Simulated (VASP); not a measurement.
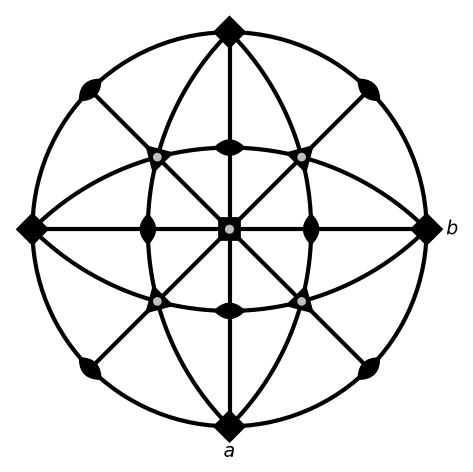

Stereographic projection: heavy lines are mirror planes (a heavy rim: a mirror in the plane of the page); lens, triangle, square and hexagon are 2-, 3-, 4- and 6-fold axes, a lens in an open square is −4, a triangle in an open hexagon −6; thin dashed diameters join the ends of axes that lie in the page; a small open circle marks inversion. The c axis points at the viewer. Computed from the symmetry operations of a computed or model structure of composition NdH2.

> Name the crystal class.

m-3m (Oh), order 48, cubic system: three fourfold axes, four threefold axes, six twofold axes, nine mirror planes, an inversion centre.

> Can such a crystal be piezoelectric, pyroelectric or chiral?

It is centrosymmetric, so neither piezoelectric nor pyroelectric; it is not chiral.

Timing: the PBE single point behind this (3 atoms in its input) took 48 s of wall time on one MPI rank of AMD EPYC 9R45 (Zen 5). Launch command: `mpirun -np 1 vasp_std > vasp.out`. The host was shared, so the time is rough.
